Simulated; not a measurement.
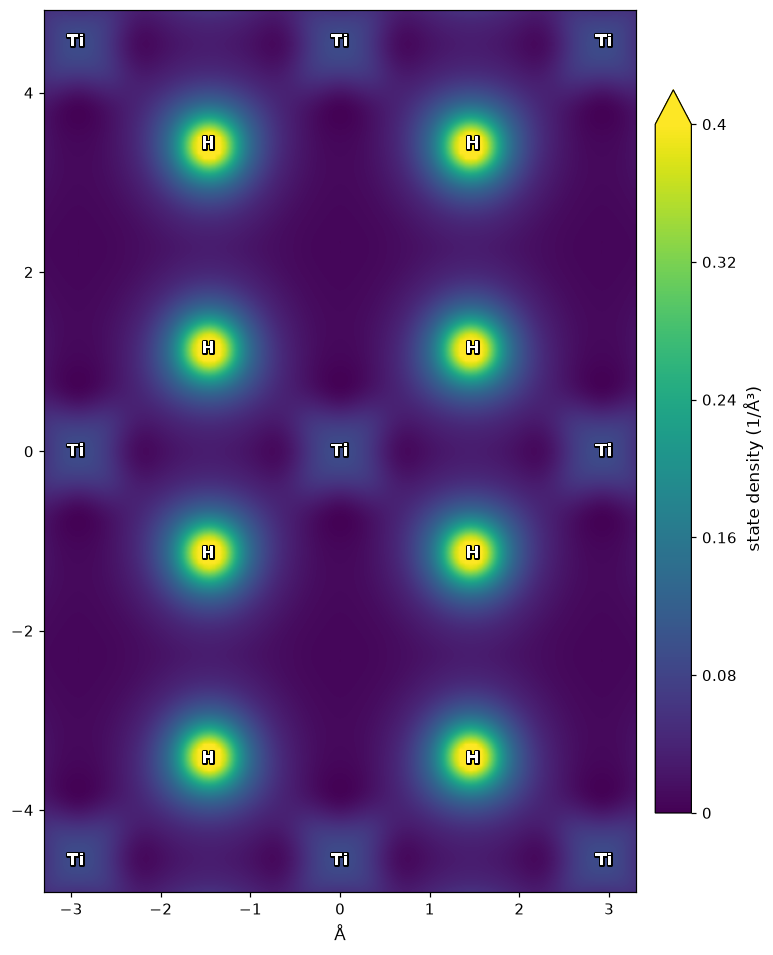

*TiH. Density of the Kohn–Sham states from −9.2 to −3.9 eV about the Fermi level (a separate group of bands), scaled to one electron a cell: a map on the (100) plane of the conventional cell.*

Space group P4_2/mmc. The cell comes from a database of computed structures, not from a measurement.

The calculation used DFT PBE, scalar-relativistic, plane waves, PAW.

Core electrons are frozen (PAW), so the fields are smoothed inside the atomic spheres.

The calculation's input:

```
crystal:
  lattice:
    - [2.9474928546, 0.0, 0.0]
    - [0.0, 2.9474928546, 0.0]
    - [0.0, 0.0, 4.56814048]
  atoms:
    - { symbol: Ti, position: [0.5, 0.0, 0.5] }
    - { symbol: Ti, position: [0.0, 0.5, 0.0] }
    - { symbol: H, position: [0.0, 0.0, 0.25] }
    - { symbol: H, position: [0.0, 0.0, 0.75] }
basis:
  ecutwfc: 420
  fft_grid_basis: typed
kpoints:
  mp_grid: { grid: [12, 12, 8] }
hamiltonian:
  xc: pbe
  pseudopotentials: { kind: paw }
scf:
  occupations: { method: gaussian, width: 0.05 }
  n_extra_bands: 6
output:
  forces: true
  stress: false
  eigenvalues: true
  bader: false
  write_density: false
  volumetric_format: npy
  band_densities:
    - { e_range: [-0.25, 0.25] }
    - { e_range: [-1.2, 0.0] }
    - { e_range: [0.0, 1.2] }
    - { e_range: [-9.18, -3.85] }
  dos:
    e_range: [-30, 8]
    de: 0.02
    method: { smearing: { sigma: 0.03, scheme: gaussian } }
    projected: { site_lists: { H: [H], Ti: [Ti] } }
checkpoint:
  read: start.run
  write: ck
  compress: false
  write_wavefunctions: false
  write_every: 100000
```

Command:

```sh
dft run input.yaml --threads 1 --pin off --max-ram 2560MiB --backend cpu --events-out ev --progress --plain --runs-dir out
```

The picture shows the conventional cell (a = 2.95 Å, b = 2.95 Å, c = 4.57 Å, α = 90.00°, β = 90.00°, γ = 90.00°).

> What is the character of these states?

Projected on a minimal set of atomic orbitals (Löwdin), they are H 1s (55 %), Ti 3d (25 %) and Ti 4s (15 %). In space (atomic cells sized by Bader volumes) the density divides as H about 60 % and Ti about 40 %. The group holds 4 electrons when full, in the cell of the calculation (4 atoms).

Of two timed runs behind this (inputs of 4 atoms), the shorter took 8.4 s of wall time and the longer 47 s, on one thread of Arm Neoverse N1. The hosts were shared with other jobs. The program was a development build.
